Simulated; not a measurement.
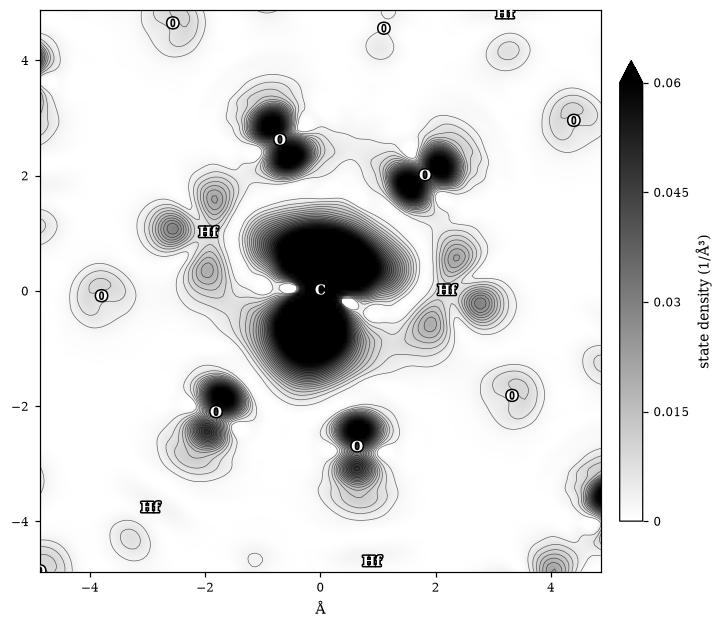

The picture shows: C on an oxygen site in HfO2 (48-site supercell, relaxed). Density of the Kohn–Sham states between +0.42 and +0.67 eV from the Fermi level (set midway between the highest filled and lowest empty level), scaled to one electron: a map on a plane through the defect site (centre) and two of its neighbours; periodic copies of the defect may show near the edges.

Host space group P2_12_12; k mesh 2×2×2, Gaussian smearing of 0.05 eV; spin-polarised. The host cell comes from a database of computed structures, not from a measurement. Periodic copies of the defect are only 8.7 Å apart, so its states may overlap. The defect started at one place with small seeded moments; other sites and spin states weren't tried.

All numbers below come from an electronic-structure code, DFT PBE, scalar-relativistic, plane waves, PAW.

Core electrons are frozen (PAW), so the fields are smoothed inside the atomic spheres.

Is this a localised defect state, and where does it sit?

Answer. The state is localised: about 85 % of it stands above the even share that like atoms far from the site hold, and about 65 % lies on the five atoms within 2.4 Å of the site, out of 48. The largest shares are on the C atom at the site (50 %).
- Shares are sums over atomic cells sized by the Bader volumes.
- Projected on a minimal set of atomic orbitals, a measure other than the cells, its character is C 2p (45 %), Hf 5d (25 %) and O 2p (20 %).
- The window holds 1 spin-orbital, empty, all of one spin.
- The perfect supercell's gap on this k mesh is 3.9 eV (semilocal functionals narrow gaps, and a coarse mesh can miss the band edges).

Run times: 9.9 min (state densities), 40 s (perfect supercell) and 7.4 min (neutral defect), on 4 threads of Arm Neoverse N1, with other jobs on the host.
